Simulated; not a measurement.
A periodic structure is given below.

```
Zr Co B
1.0
     4.82372    0.00000    0.00000
    -2.41186    4.17746    0.00000
     0.00000    0.00000    3.01842
Zr Co B
1 3 2
Direct
  0.00000 0.00000 0.00000
  0.50000 0.00000 0.50000
  0.50000 0.50000 0.50000
  0.00000 0.50000 0.50000
  0.33333 0.66667 0.00000
  0.66667 0.33333 0.00000
```

> Give a crystallographic description of this input.

The formula is ZrCo$_{3}$B$_{2}$. The structure has P6/mmm (No. 191) symmetry and a primitive hexagonal lattice. The structure is of the kind named CeCo₃B₂ type. Atoms per cell: 6 (1 Zr, 3 Co, 2 B). The neighbours of Zr are twelve Co, six B and two Zr (2.85 Å to Co, 2.78 Å to B, 3.02 Å to Zr). The coordination shell of B holds six Co and three Zr (2.05 Å to Co, 2.78 Å to Zr). Not all metal-metal contacts are counted. The bonds build a three-dimensional framework.

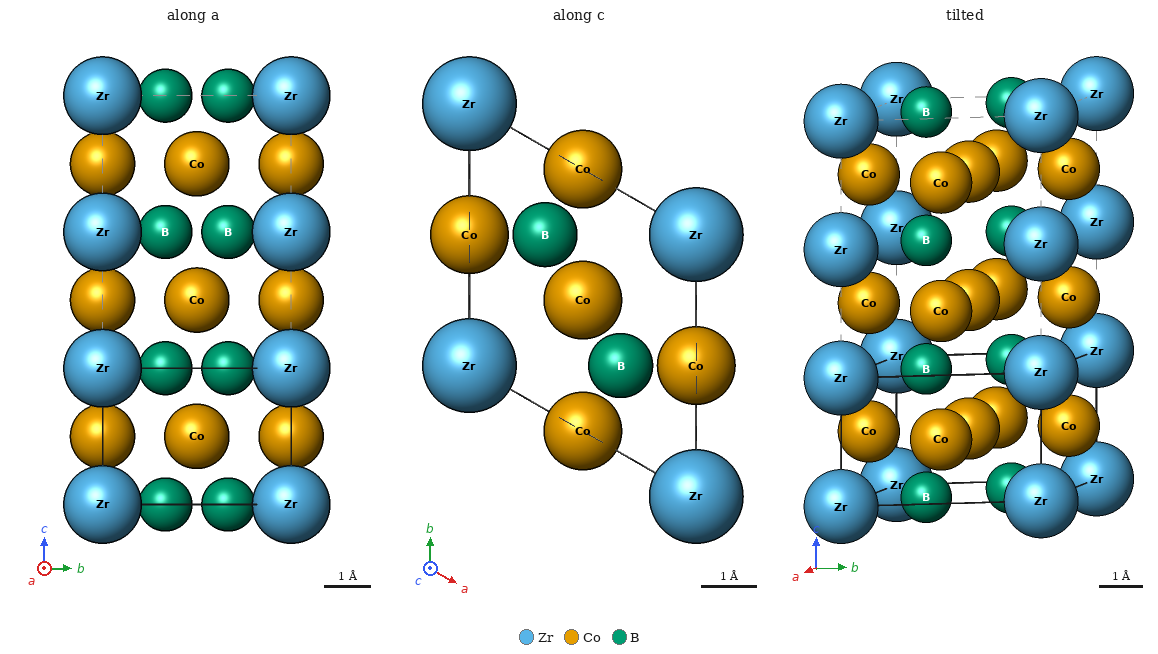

Spheres-only drawing of the structure, looking along the a axis, along the c axis and slightly off an axis. 1×1×3 cells are drawn; the solid outline is the conventional unit cell.

The model is a structure as deposited in the Crystallography Open Database, scaled to 97.6 % of the listed volume; its atoms and cell weren't optimised. An electronic-structure calculation with the program was run on it.

At this level of theory the cell isn't at rest (compressed, at 5 GPa), so its distances can differ from those at equilibrium, the more so the softer the solid.

Cost: the run behind this (6 atoms in its input) needed 74 s of wall time on one thread (processor not recorded). The program was a development build.
